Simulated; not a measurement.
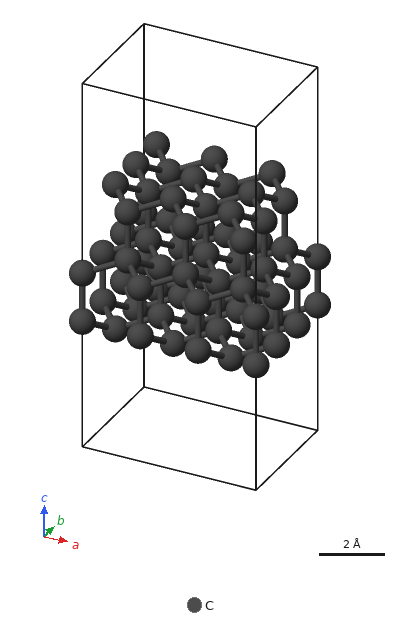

The input geometry (ball-and-stick view of the 3 × 3 repeat of the cell, with the vacuum cut short, seen slightly off an axis). An atom can appear more than once, as a periodic image. Near neighbours in the periodic cell (some may lie outside the picture): C has 3 C at 1.54 Å; C has 4 C at 1.54 Å.

## C: geometry relaxation (part 1 of 2)

- system: C (slab, 6 atoms in the cell)
- method: DFT PBE+D3(BJ), scalar-relativistic, plane waves, PAW, PAW set soft_1, no spin polarisation

The structure derives from an entry of the Crystallography Open Database. The input holds or restrains some coordinates.

### What the program printed
```
Engine: dft, aarch64-unknown-linux-gnu
Pseudopotentials: kind: paw
Pseudopotential: C, paw, valence charge 4, recommended cutoff 420 eV (normal), [file]
Functional definition: PBE
  parameter kappa = 0.804
  parameter beta = 0.06672455060314922
  exchange = pbe_x(kappa = kappa, mu = beta*pi^2/3)
  correlation = pbe_c(beta = beta)
Crystal: 6 atoms, lattice volume = 102.018 Å³
Basis set: ecut = 420 eV, 2001 PW (Γ), exchange–correlation on 36×36×250 points (8 copies of the dense FFT grid, shifted against one another)
Bands: 18, of which v1, the nominal top of the filled ones, is band 12 counted from 1 (11 counted from 0)
Symmetry: 6 space group operations
k-points: 19 of 144 (time reversal used)
Non-local potential: C, projectors of the file, l = 0: 2, l = 1: 2, l = 2: 1
PAW form: soft (Blöchl's): semilocal exchange-correlation on the pseudo side does not see the compensation charge
PAW one-centre angular grid: C, 110 points (default); XC on 64 Gauss nodes
Initial density: superposition of atomic densities (neutral atoms: chi_scale 0, normalization atom)
Initial wavefunctions: pseudopotential atomic-orbital guess
Functional: x = pbe(κ = 0.804, μ = 0.2195149727645171), c = pbe(β = 0.06672455060314922)
SCF iter   1: F=—  HF=-1502.807562 eV  |F-HF|=—  |Δ(HF+E_count)|=         —  Δρ=7.44e-2  dr2=4.46e0  ethr=3.10e-3  p=-0.000 e·Å  D=-5.92e-15 V/Å  ΔV_dip=0.00 eV  dr2_dipole=2.83e-5  V_vac-E_F(+/−)=8.36/8.36 eV  ⟨swp⟩=8.5  Hψ=2398  notcnv=0  defer=1
efield: sawtooth ramp at fractional position 0.9800 (placed from the atoms, in the widest stretch of the axis that holds none; the zero of the levels goes with the place), width 0.0400; the density the first Hamiltonian is built on has a dipole p = -0.000 e·Å; the dipole correction subtracts the counter field D = -5.92e-15 V/Å, which shifts the + side's vacuum level by +0.00 eV against the − side's; the planar-averaged density in the ramp window peaks in size at 8.5e-7 e/Å³
preconditioner: auto → LDOS  [insulator: Δε(μ)=0.102 eV  Ē_g=15.695 eV  σ=0.050 eV  W_gap=0.85  n_scr=12 (ndim 8)  ℏωp=18.0 eV  f_vac=0.565  D(μ)=1.03/eV (n_scr^D=6)  ε∞_Penn≈2.3  β→1.0]
SCF iter   2: F=—  HF=-1501.274855 eV  |F-HF|=—  |Δ(HF+E_count)|=    1.53e0  Δρ=2.08e-2  dr2=3.05e-1  ethr=3.10e-3  p=-0.000 e·Å  D=-3.05e-4 V/Å  ΔV_dip=0.01 eV  dr2_dipole=6.84e-4  V_vac-E_F(+/−)=5.98/5.97 eV  ⟨swp⟩=4.4  Hψ=1087  notcnv=0  defer=25
SCF iter   3: F=—  HF=-1501.213097 eV  |F-HF|=—  |Δ(HF+E_count)|=   6.18e-2  Δρ=5.01e-3  dr2=3.19e-2  ethr=1.27e-3  p=0.000 e·Å  D=5.00e-4 V/Å  ΔV_dip=-0.01 eV  dr2_dipole=4.83e-3  V_vac-E_F(+/−)=6.19/6.20 eV  ⟨swp⟩=3.5  Hψ=830  notcnv=0  defer=24
SCF iter   4: F=—  HF=-1501.210986 eV  |F-HF|=—  |Δ(HF+E_count)|=   2.11e-3  Δρ=3.31e-3  dr2=8.22e-2  ethr=1.33e-4  p=-0.001 e·Å  D=-1.43e-3 V/Å  ΔV_dip=0.03 eV  dr2_dipole=3.56e-2  V_vac-E_F(+/−)=6.09/6.06 eV  ⟨swp⟩=3.1  Hψ=676  notcnv=0  defer=23  recentre
SCF iter   5: F=—  HF=-1501.210684 eV  |F-HF|=—  |Δ(HF+E_count)|=   3.02e-4  Δρ=2.39e-3  dr2=4.20e-2  ethr=1.33e-4  p=0.001 e·Å  D=9.98e-4 V/Å  ΔV_dip=-0.02 eV  dr2_dipole=1.80e-2  V_vac-E_F(+/−)=6.06/6.08 eV  ⟨swp⟩=1.6  Hψ=345  notcnv=0  defer=23
SCF iter   6: F=—  HF=-1501.210298 eV  |F-HF|=—  |Δ(HF+E_count)|=   3.86e-4  Δρ=7.53e-4  dr2=1.68e-3  ethr=1.33e-4  p=0.000 e·Å  D=1.54e-4 V/Å  ΔV_dip=-0.00 eV  dr2_dipole=6.14e-4  V_vac-E_F(+/−)=5.98/5.98 eV  ⟨swp⟩=1.7  Hψ=347  notcnv=0  defer=23
SCF iter   7: F=—  HF=-1501.210320 eV  |F-HF|=—  |Δ(HF+E_count)|=   2.17e-5  Δρ=1.39e-4  dr2=2.32e-5  ethr=7.01e-6  p=0.000 e·Å  D=4.52e-7 V/Å  ΔV_dip=-0.00 eV  dr2_dipole=4.01e-6  V_vac-E_F(+/−)=5.95/5.95 eV  ⟨swp⟩=2.6  Hψ=490  notcnv=0  defer=23
SCF iter   8: F=-1501.210328 eV  HF=-1501.210328 eV  |F-HF|=1.85e-7  |Δ(HF+E_count)|=   8.15e-6  Δρ=3.11e-5  dr2=6.25e-7  ethr=9.38e-8  p=-0.000 e·Å  D=-3.16e-6 V/Å  ΔV_dip=0.00 eV  dr2_dipole=1.07e-8  V_vac-E_F(+/−)=5.94/5.94 eV  ⟨swp⟩=16.4  Hψ=2644  notcnv=0
SCF 1 converged in 8 iterations: F = -1501.210328 eV  dr2 = 6.25e-7
  greatest PAW one-centre occupation: 0.658 electrons in one spin orbital (limit 2), on the C atom at site 0 (counted from 0), in its partial waves of l = 0
relax step   1: F+E_penalty+E_count = -1501.21032769 eV  Δ(F+E_penalty+E_count) = +0.000e0 eV  max|allowed force component| = 4.962e0 eV/Å  Δτ_max = 0.0000 Å  (8 SCF iters, dr2 threshold 2.25e-5 eV, accepted)
Initial density: handed on by an earlier stage of this run
Initial wavefunctions: those handed on with the density
SCF iter   1: F=—  HF=-1501.637355 eV  |F-HF|=—  |Δ(HF+E_count)|=         —  Δρ=2.87e-2  dr2=8.40e0  ethr=3.10e-3  p=-0.000 e·Å  D=-3.16e-6 V/Å  ΔV_dip=0.00 eV  dr2_dipole=3.78e0  V_vac-E_F(+/−)=5.84/5.84 eV  ⟨swp⟩=4.5  Hψ=1244  notcnv=0  defer=21
efield: sawtooth ramp at fractional position 0.9800 (handed on by an earlier solve), width 0.0400; the density the first Hamiltonian is built on has a dipole p = -0.000 e·Å; the dipole correction subtracts the counter field D = -3.16e-6 V/Å, which shifts the + side's vacuum level by +0.00 eV against the − side's; the planar-averaged density in the ramp window peaks in size at 1.2e-6 e/Å³
preconditioner: auto → LDOS  [insulator: Δε(μ)=0.148 eV  Ē_g=15.395 eV  σ=0.050 eV  W_gap=0.96  n_scr=12 (ndim 8)  ℏωp=18.0 eV  f_vac=0.581  D(μ)=0.34/eV (n_scr^D=4)  ε∞_Penn≈2.4  β→1.0]
SCF iter   2: F=—  HF=-1501.979146 eV  |F-HF|=—  |Δ(HF+E_count)|=   3.42e-1  Δρ=4.60e-2  dr2=2.24e1  ethr=3.10e-3  p=0.050 e·Å  D=8.82e-2 V/Å  ΔV_dip=-1.64 eV  dr2_dipole=9.94e0  V_vac-E_F(+/−)=4.77/6.41 eV  ⟨swp⟩=2.8  Hψ=614  notcnv=0  defer=26  recentre
preconditioner: auto → none  [insulator: Δε(μ)=0.582 eV  Ē_g=15.303 eV  σ=0.050 eV  W_gap=1.00  n_scr=12 (ndim 8)  ℏωp=18.0 eV  f_vac=0.581  D(μ)=0.00/eV (n_scr^D=0)  ε∞_Penn≈2.4  β→0.5]
SCF iter   3: F=—  HF=-1501.602249 eV  |F-HF|=—  |Δ(HF+E_count)|=   3.77e-1  Δρ=2.17e-2  dr2=4.96e0  ethr=3.10e-3  p=0.006 e·Å  D=1.15e-2 V/Å  ΔV_dip=-0.21 eV  dr2_dipole=2.21e0  V_vac-E_F(+/−)=5.68/5.89 eV  ⟨swp⟩=2.8  Hψ=742  notcnv=0  defer=23
SCF iter   4: F=—  HF=-1501.584956 eV  |F-HF|=—  |Δ(HF+E_count)|=   1.73e-2  Δρ=1.74e-2  dr2=2.80e0  ethr=3.10e-3  p=0.023 e·Å  D=4.05e-2 V/Å  ΔV_dip=-0.75 eV  dr2_dipole=1.22e0  V_vac-E_F(+/−)=5.37/6.12 eV  ⟨swp⟩=1.7  Hψ=417  notcnv=0  defer=22
SCF iter   5: F=—  HF=-1501.563219 eV  |F-HF|=—  |Δ(HF+E_count)|=   2.17e-2  Δρ=5.16e-3  dr2=1.93e-1  ethr=3.10e-3  p=0.018 e·Å  D=3.19e-2 V/Å  ΔV_dip=-0.59 eV  dr2_dipole=8.10e-2  V_vac-E_F(+/−)=5.48/6.08 eV  ⟨swp⟩=1.2  Hψ=361  notcnv=0  defer=22
SCF iter   6: F=—  HF=-1501.559379 eV  |F-HF|=—  |Δ(HF+E_count)|=   3.84e-3  Δρ=3.98e-3  dr2=1.34e-1  ethr=8.05e-4  p=0.019 e·Å  D=3.45e-2 V/Å  ΔV_dip=-0.64 eV  dr2_dipole=5.73e-2  V_vac-E_F(+/−)=5.46/6.10 eV  ⟨swp⟩=1.8  Hψ=535  notcnv=0  defer=23
SCF iter   7: F=—  HF=-1501.559944 eV  |F-HF|=—  |Δ(HF+E_count)|=   5.65e-4  Δρ=3.28e-3  dr2=1.03e-1  ethr=5.56e-4  p=0.019 e·Å  D=3.35e-2 V/Å  ΔV_dip=-0.62 eV  dr2_dipole=4.50e-2  V_vac-E_F(+/−)=5.48/6.11 eV  ⟨swp⟩=1.6  Hψ=360  notcnv=0  defer=23
SCF iter   8: F=—  HF=-1501.559351 eV  |F-HF|=—  |Δ(HF+E_count)|=   5.93e-4  Δρ=1.33e-3  dr2=1.66e-2  ethr=4.28e-4  p=0.019 e·Å  D=3.40e-2 V/Å  ΔV_dip=-0.63 eV  dr2_dipole=7.30e-3  V_vac-E_F(+/−)=5.47/6.11 eV  ⟨swp⟩=1.5  Hψ=362  notcnv=0  defer=24
SCF iter   9: F=—  HF=-1501.559209 eV  |F-HF|=—  |Δ(HF+E_count)|=   1.42e-4  Δρ=3.77e-4  dr2=1.39e-3  ethr=6.90e-5  p=0.020 e·Å  D=3.47e-2 V/Å  ΔV_dip=-0.65 eV  dr2_dipole=6.04e-4  V_vac-E_F(+/−)=5.46/6.11 eV  ⟨swp⟩=1.4  Hψ=366  notcnv=0  defer=24
SCF iter  10: F=-1501.559191 eV  HF=-1501.559202 eV  |F-HF|=1.08e-5  |Δ(HF+E_count)|=   7.12e-6  Δρ=3.39e-5  dr2=7.94e-6  ethr=4.17e-7  p=0.020 e·Å  D=3.48e-2 V/Å  ΔV_dip=-0.65 eV  dr2_dipole=3.25e-6  V_vac-E_F(+/−)=5.46/6.11 eV  ⟨swp⟩=13.5  Hψ=2074  notcnv=0
SCF 2 converged in 10 iterations: F = -1501.559191 eV  dr2 = 7.94e-6
  greatest PAW one-centre occupation: 0.661 electrons in one spin orbital (limit 2), on the C atom at site 5 (counted from 0), in its partial waves of l = 0
relax step   2: F+E_penalty+E_count = -1501.55919068 eV  Δ(F+E_penalty+E_count) = -3.489e-1 eV  max|allowed force component| = 2.945e0 eV/Å  Δτ_max = 0.0994 Å  (10 SCF iters, dr2 threshold 1.00e-4 eV, accepted)
[... from here on the SCF iterations and repeated set-up lines of each step are left out, up to the last step ...]
SCF 3 converged in 8 iterations: F = -1501.829851 eV  dr2 = 3.75e-6
relax step   3: F+E_penalty+E_count = -1501.82985072 eV  Δ(F+E_penalty+E_count) = -2.707e-1 eV  max|allowed force component| = 1.230e0 eV/Å  Δτ_max = 0.1949 Å  (8 SCF iters, dr2 threshold 1.00e-4 eV, accepted)
SCF 4 converged in 6 iterations: F = -1501.919797 eV  dr2 = 6.46e-5
relax step   4: F+E_penalty+E_count = -1501.91979656 eV  Δ(F+E_penalty+E_count) = -8.995e-2 eV  max|allowed force component| = 5.058e-1 eV/Å  Δτ_max = 0.0655 Å  (6 SCF iters, dr2 threshold 1.00e-4 eV, accepted)
SCF 5 converged in 6 iterations: F = -1502.065638 eV  dr2 = 2.69e-5
relax step   5: F+E_penalty+E_count = -1502.06563826 eV  Δ(F+E_penalty+E_count) = -1.458e-1 eV  max|allowed force component| = 7.334e-1 eV/Å  Δτ_max = 0.1950 Å  (6 SCF iters, dr2 threshold 4.33e-5 eV, accepted)
SCF 6 converged in 7 iterations: F = -1502.175430 eV  dr2 = 1.31e-6
relax step   6: F+E_penalty+E_count = -1502.17543004 eV  Δ(F+E_penalty+E_count) = -1.098e-1 eV  max|allowed force component| = 7.936e-1 eV/Å  Δτ_max = 0.1542 Å  (7 SCF iters, dr2 threshold 9.10e-5 eV, accepted)
SCF 7 converged in 11 iterations: F = -1502.195788 eV  dr2 = 1.52e-6
relax step   7: F+E_penalty+E_count = -1502.19578840 eV  Δ(F+E_penalty+E_count) = -2.036e-2 eV  max|allowed force component| = 1.435e0 eV/Å  Δτ_max = 0.1964 Å  (11 SCF iters, dr2 threshold 1.00e-4 eV, accepted)
SCF 8 converged in 10 iterations: F = -1502.338124 eV  dr2 = 3.26e-5
relax step   8: F+E_penalty+E_count = -1502.33812417 eV  Δ(F+E_penalty+E_count) = -1.423e-1 eV  max|allowed force component| = 2.282e-1 eV/Å  Δτ_max = 0.1947 Å  (10 SCF iters, dr2 threshold 1.00e-4 eV, accepted)
SCF 9 converged in 10 iterations: F = -1502.380487 eV  dr2 = 1.32e-9
relax step   9: F+E_penalty+E_count = -1502.38048656 eV  Δ(F+E_penalty+E_count) = -4.236e-2 eV  max|allowed force component| = 3.315e-1 eV/Å  Δτ_max = 0.1903 Å  (10 SCF iters, dr2 threshold 3.26e-6 eV, accepted)
SCF 10 converged in 9 iterations: F = -1502.399569 eV  dr2 = 3.30e-9
relax step  10: F+E_penalty+E_count = -1502.39956931 eV  Δ(F+E_penalty+E_count) = -1.908e-2 eV  max|allowed force component| = 6.730e-2 eV/Å  Δτ_max = 0.1485 Å  (9 SCF iters, dr2 threshold 6.87e-6 eV, accepted)
SCF 11 converged in 9 iterations: F = -1502.403772 eV  dr2 = 1.23e-8
relax step  11: F+E_penalty+E_count = -1502.40377193 eV  Δ(F+E_penalty+E_count) = -4.203e-3 eV  max|allowed force component| = 2.163e-2 eV/Å  Δτ_max = 0.0923 Å  (9 SCF iters, accepted)
SCF iter   1: F=—  HF=-1502.418727 eV  |F-HF|=—  |Δ(HF+E_count)|=         —  Δρ=7.17e-3  dr2=4.67e-2  ethr=1.93e-3  p=0.047 e·Å  D=8.41e-2 V/Å  ΔV_dip=-1.57 eV  dr2_dipole=2.82e-3  V_vac-E_F(+/−)=4.39/5.96 eV  ⟨swp⟩=3.9  Hψ=1084  notcnv=0  defer=28
efield: sawtooth ramp at fractional position 0.9800 (handed on by an earlier solve), width 0.0400; the density the first Hamiltonian is built on has a dipole p = 0.047 e·Å; the dipole correction subtracts the counter field D = 8.41e-2 V/Å, which shifts the + side's vacuum level by -1.57 eV against the − side's; the planar-averaged density in the ramp window peaks in size at 1.3e-6 e/Å³
preconditioner: auto → LDOS  [insulator: Δε(μ)=0.083 eV  Ē_g=14.804 eV  σ=0.050 eV  W_gap=0.73  n_scr=12 (ndim 8)  ℏωp=18.0 eV  f_vac=0.522  D(μ)=0.55/eV (n_scr^D=4)  ε∞_Penn≈2.5  β→1.0]
SCF iter   2: F=—  HF=-1502.423116 eV  |F-HF|=—  |Δ(HF+E_count)|=   4.39e-3  Δρ=4.38e-3  dr2=6.72e-2  ethr=1.94e-4  p=0.033 e·Å  D=5.80e-2 V/Å  ΔV_dip=-1.08 eV  dr2_dipole=9.18e-3  V_vac-E_F(+/−)=4.86/5.94 eV  ⟨swp⟩=3.7  Hψ=897  notcnv=0  defer=28
SCF iter   3: F=—  HF=-1502.404741 eV  |F-HF|=—  |Δ(HF+E_count)|=   1.84e-2  Δρ=9.36e-4  dr2=2.49e-3  ethr=1.94e-4  p=0.048 e·Å  D=8.54e-2 V/Å  ΔV_dip=-1.59 eV  dr2_dipole=3.77e-5  V_vac-E_F(+/−)=4.36/5.95 eV  ⟨swp⟩=3.6  Hψ=611  notcnv=0  defer=28
SCF iter   4: F=—  HF=-1502.404623 eV  |F-HF|=—  |Δ(HF+E_count)|=   1.18e-4  Δρ=8.13e-4  dr2=3.42e-3  ethr=1.04e-5  p=0.048 e·Å  D=8.46e-2 V/Å  ΔV_dip=-1.57 eV  dr2_dipole=1.13e-3  V_vac-E_F(+/−)=4.39/5.96 eV  ⟨swp⟩=2.1  Hψ=471  notcnv=0  defer=28
SCF iter   5: F=—  HF=-1502.404549 eV  |F-HF|=—  |Δ(HF+E_count)|=   7.40e-5  Δρ=1.32e-4  dr2=1.62e-5  ethr=1.04e-5  p=0.047 e·Å  D=8.38e-2 V/Å  ΔV_dip=-1.56 eV  dr2_dipole=1.63e-6  V_vac-E_F(+/−)=4.39/5.95 eV  ⟨swp⟩=1.4  Hψ=330  notcnv=0  defer=28
SCF iter   6: F=—  HF=-1502.404576 eV  |F-HF|=—  |Δ(HF+E_count)|=   2.65e-5  Δρ=6.75e-5  dr2=6.12e-6  ethr=6.76e-8  p=0.047 e·Å  D=8.36e-2 V/Å  ΔV_dip=-1.56 eV  dr2_dipole=1.44e-6  V_vac-E_F(+/−)=4.40/5.95 eV  ⟨swp⟩=2.2  Hψ=550  notcnv=0  defer=28
SCF iter   7: F=—  HF=-1502.404575 eV  |F-HF|=—  |Δ(HF+E_count)|=   5.93e-7  Δρ=1.36e-5  dr2=3.90e-7  ethr=2.55e-8  p=0.047 e·Å  D=8.34e-2 V/Å  ΔV_dip=-1.55 eV  dr2_dipole=1.28e-7  V_vac-E_F(+/−)=4.40/5.95 eV  ⟨swp⟩=2.0  Hψ=474  notcnv=0  defer=28
SCF iter   8: F=-1502.404575 eV  HF=-1502.404575 eV  |F-HF|=3.10e-8  |Δ(HF+E_count)|=   2.35e-7  Δρ=2.40e-6  dr2=3.69e-9  ethr=4.17e-10  p=0.047 e·Å  D=8.34e-2 V/Å  ΔV_dip=-1.55 eV  dr2_dipole=3.00e-13  V_vac-E_F(+/−)=4.40/5.95 eV  ⟨swp⟩=14.2  Hψ=2060  notcnv=0
SCF 12 converged in 8 iterations: F = -1502.404575 eV  dr2 = 3.69e-9
relax step  12: F+E_penalty+E_count = -1502.40457541 eV  Δ(F+E_penalty+E_count) = -8.035e-4 eV  max|allowed force component| = 5.460e-3 eV/Å  Δτ_max = 0.0557 Å  (8 SCF iters, accepted)
```

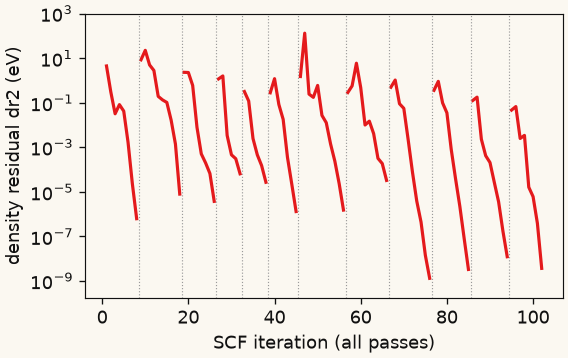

Convergence of the self-consistent field: density residual dr2 against the SCF iteration. The dotted lines part the SCF passes of the relaxation: geometry steps, rejected trials and re-solves on a re-selected basis. The 12 passes take 6 to 11 iterations each, 102 in all.

A run of the PBE+D3(BJ) relaxation behind this (6 atoms in its input) needed 27 s on 2 threads of Arm Neoverse V2, with a peak memory of 0.31 GiB. Launch command: `dft run input.yaml --threads 2 --pin off --max-ram 6144MiB --backend cpu --events-out ev --progress --plain --runs-dir out`. The host was shared with other jobs. The program was a development build.
